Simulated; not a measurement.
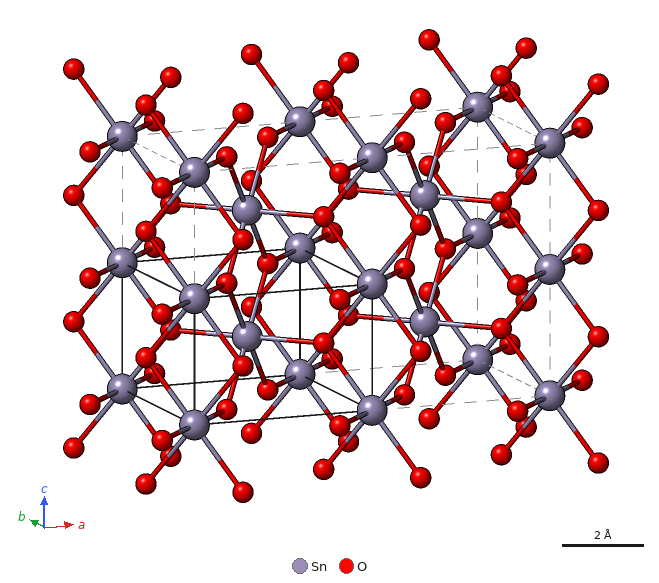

The image is a ball-and-stick drawing of a crystal, viewed slightly off an axis. Shown are 2×1×2 repeats of the conventional unit cell, one of them outlined in solid lines. Some neighbours outside the box are added. Cell: a = 4.760 Å, b = 4.760 Å, c = 3.201 Å, α = 90.00°, β = 90.00°, γ = 90.00°.

Characterise what is shown.

The compound is SnO$_{2}$. It takes space group P4_2/mnm (No. 136) on a primitive tetragonal lattice. Prototype: rutile. The cell has 6 atoms, namely 2 Sn, 4 O. The coordination shell of Sn holds six O in a distorted octahedral arrangement at about 2.1 Å. O is linked to three Sn at about 2.1 Å. The bonds build a three-dimensional framework.

It goes back to a structure listed in the Materials Project. What is shown is the relaxed result from DFT r2SCAN, scalar-relativistic, plane waves, PAW.

Timing: the r2SCAN cell relaxation behind this (6 atoms in its input) took 4.6 min (wall time) on 2 threads of Arm Neoverse V2, with a peak memory of 0.69 GiB. The host was shared, and the program was a development build.
